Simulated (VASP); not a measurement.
System: zincblende AlP, space group F-43m (No. 216), 2 atoms in the primitive cell; cubic a = 5.451 Å. Starting point: HSE06, VASP PAW PBE potentials, release 64 (P_GW, Al_GW), no spin polarisation, no spin-orbit coupling, 4×4×4 k mesh, 500 eV cutoff, Gaussian smearing of 0.01 eV (VASP 6.6.1). Many-body step: G0W0 with cutoff of the response function 150 eV, frequency points 48, empty bands 250 and GW iterations 1.

In HSE06 the smallest gap over these k points is 2.28 eV, with direct gaps of 4.31 eV at Γ, 4.56 eV at L and 4.61 eV at X.

What does G0W0 give?

Answer. Over the k points that were corrected, the smallest gap goes from 2.28 eV in HSE06 (Γ to X) to 2.65 eV in G0W0 (Γ to X), a change of +0.37 eV (+16 %). Counted from the valence top, the lowest empty level moves by +0.41 eV at Γ, +0.45 eV at L and +0.37 eV at X; over the 8 points that were corrected the shifts run from +0.32 to +0.45 eV: a spread of 0.13 eV on a mean of 0.40 eV, so one scissor shift describes this level only roughly. Down to 6.1 eV under the top, deeper filled levels rise against the top by about 0.04 eV for each eV of depth, so the valence band is squeezed by about 4 %.

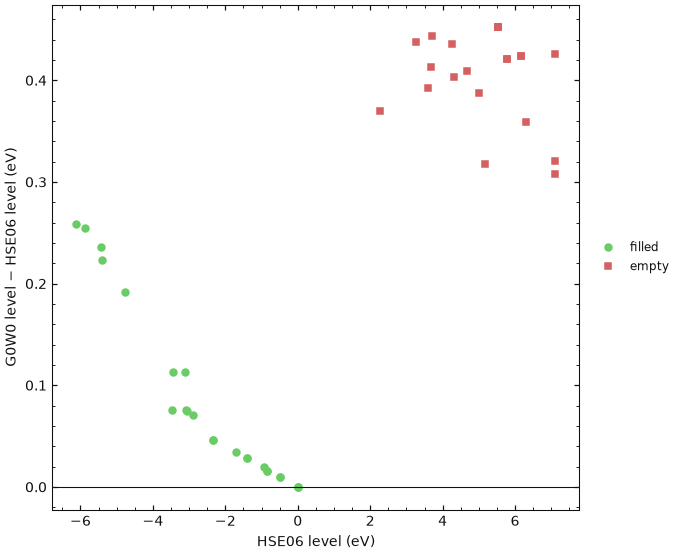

Change of each level from HSE06 to G0W0 against its HSE06 energy, both sets counted from their own valence top.

| k point | HSE06 direct gap (eV) | G0W0 direct gap (eV) |
| --- | --- | --- |
| Γ | 4.31 | 4.72 |
| L | 4.56 | 4.98 |
| X | 4.61 | 4.94 |

The k mesh is coarse (spacing up to 0.50 Å⁻¹), so the values aren't converged, least of all with exact exchange. Bands, screening cutoff and mesh are small and nothing is extrapolated, so the quasiparticle values aren't converged. The PAW data sets were made with another functional.

The VASP run behind this (2 atoms in its input) took 9.2 min (wall time) on one MPI rank of AMD EPYC 7R13 (Zen 3). The command was `mpirun -np 1 vasp_std > vasp.out`. The host was shared, so the time is rough.
